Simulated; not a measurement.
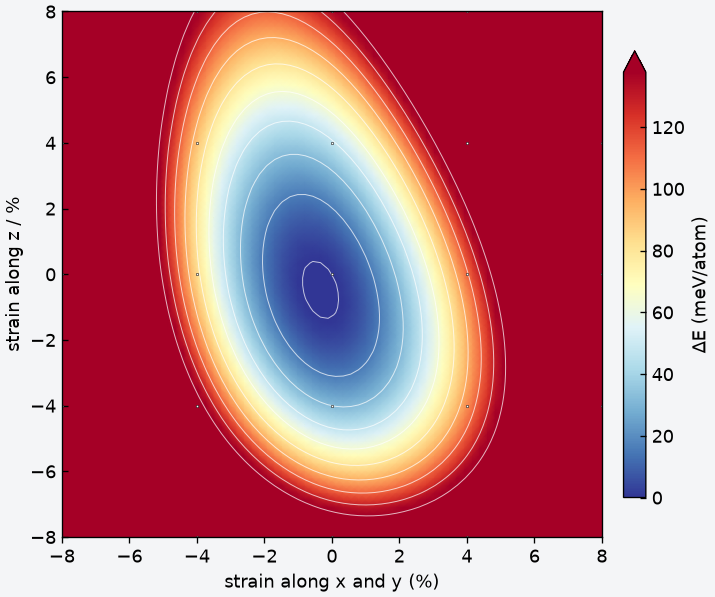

WC (Fm-3m, No. 225; 2 atoms in the cell). 
- The cell is strained homogeneously, by one strain along x and y and another along z, with fractional coordinates fixed (x, y and z along the cube axes).
- Coordinates scanned: (1) strain along x and y; (2) strain along z.
- The grid has 5 × 5 points.
- Points are written as (first, second).
- All energies are given in meV/atom relative to the lowest grid point.
- The reference cell is the one listed in the database, not relaxed at this level.
- Level of theory: DFT r2SCAN, scalar-relativistic, plane waves, PAW. Settings: cutoff 500 eV, k-mesh 18×18×18, gaussian smearing 0.15 eV, no spin polarisation.

Drawn: a smooth colour map with a few white contour lines, dots at the grid points, one colour for all values above the top of the scale. Between grid points the surface is interpolated.

### Estimate the clamped-ion elastic constants that this map fixes.

With the cell volume of 21.1 Å³, the curvatures of the interpolated surface at its minimum give C₁₁ + C₂₂ + 2C₁₂ ≈ 1900 GPa, C₃₃ ≈ 780 GPa and C₁₃ + C₂₃ ≈ 360 GPa (clamped ions, Cartesian axes of the cell). A stretch of 1 % along z with free sides (kept equal in x and y) would change the in-plane lengths by about −0.19 %.
